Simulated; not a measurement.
# Ge: what the fields show

The calculation's input:

```
crystal:
  lattice:
    - [-2.0020822485, -3.4677081753, 0.0]
    - [2.0020822485, -3.4677081753, 0.0]
    - [-1.0010411242, -1.7338540877, 13.1450496104]
  atoms:
    - { symbol: Ge, position: [-0.0784036647, 0.0, 0.1568073295] }
    - { symbol: Ge, position: [-0.1715963352, 0.0, 0.3431926705] }
    - { symbol: Ge, position: [-0.3284036648, 0.0, 0.6568073295] }
    - { symbol: Ge, position: [-0.4215963352, 0.0, 0.8431926705] }
    - { symbol: Ge, position: [0.61959705, 0.6666666667, 0.0941392333] }
    - { symbol: Ge, position: [0.13040295, 0.3333333333, 0.4058607667] }
    - { symbol: Ge, position: [0.0362637167, 0.3333333333, 0.5941392333] }
    - { symbol: Ge, position: [0.2137362833, 0.6666666667, 0.9058607667] }
basis:
  ecutwfc: 420
kpoints:
  mp_grid: { grid: [11, 11, 3] }
hamiltonian:
  xc: pbesol
scf:
  occupations: { method: gaussian, width: 0.15 }
output:
  forces: true
  stress: true
  eigenvalues: true
  write_density: true
  write_potential: true
  elf: true
  volumetric_format: npy
```

Command:

```sh
dft run input.yaml --threads 2 --pin off --max-ram 5120MiB --backend cpu --events-out ev --progress --plain --runs-dir out
```

Below, planes, directions and counts refer to the conventional cell (a = 4.00 Å, b = 26.29 Å, c = 6.94 Å, α = 90.00°, β = 90.00°, γ = 90.00°).

Space group Fmm2; a cell that goes back to a database of computed crystals (as listed there, or changed since), not necessarily the ambient phase; not relaxed (largest force 0.7 eV/Å).

The calculation used an electronic-structure code, DFT PBEsol, scalar-relativistic, plane waves, PAW.

In a PAW calculation such maps are meaningful between the atoms, not at the nuclei.

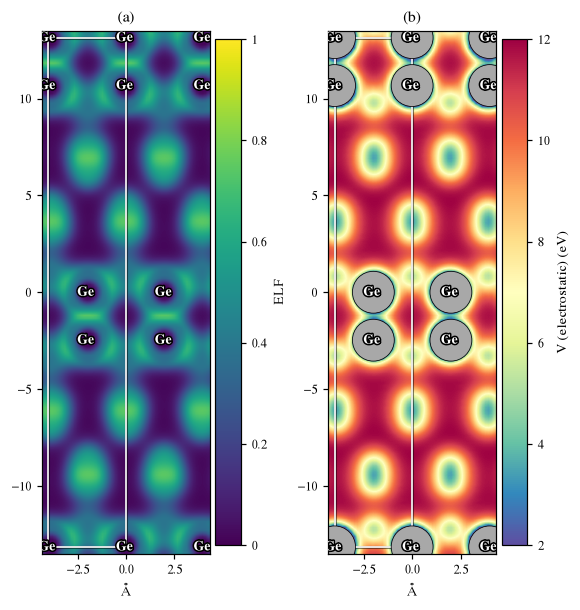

Figure 1. (a) ELF; (b) electrostatic potential energy of an electron on the (001) plane of the conventional cell. Grey discs cover the atomic cores in the potential map.

Interpret the plot.

The section cuts through Ge sites. Ge–Ge (2.47 Å): the ELF peaks at about 0.75 between the atoms. Outside the cores the potential energy rises away from the atoms and is highest about 2.2 Å from the nearest atoms; its zero is arbitrary.

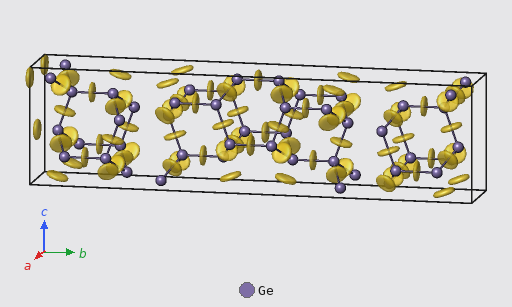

Figure 2. Isosurface of the ELF at 0.65 (yellow), seen slightly off an axis. Only the valence region is drawn (cores and ρ < 0.01 e/Å³ removed). Sticks mark near contacts.

What do the ELF domains correspond to?

At this value the surface marks out 60 regions between bonded Ge–Ge atoms, counted in one cell of 32 atoms. Regions shared between cells count once.


Ge–Ge (2.45 Å): the ELF peaks at about 0.75 between the atoms.

Metal or insulator at this level of theory?

It is metallic or semimetallic at this level of theory: no gap opens.

The PBEsol single point behind this (8 atoms in its input) took 78 s (wall time) on 2 threads of Arm Neoverse V1, with a peak memory of 1 GiB. The host was shared, so the time is rough. The program was a development build.
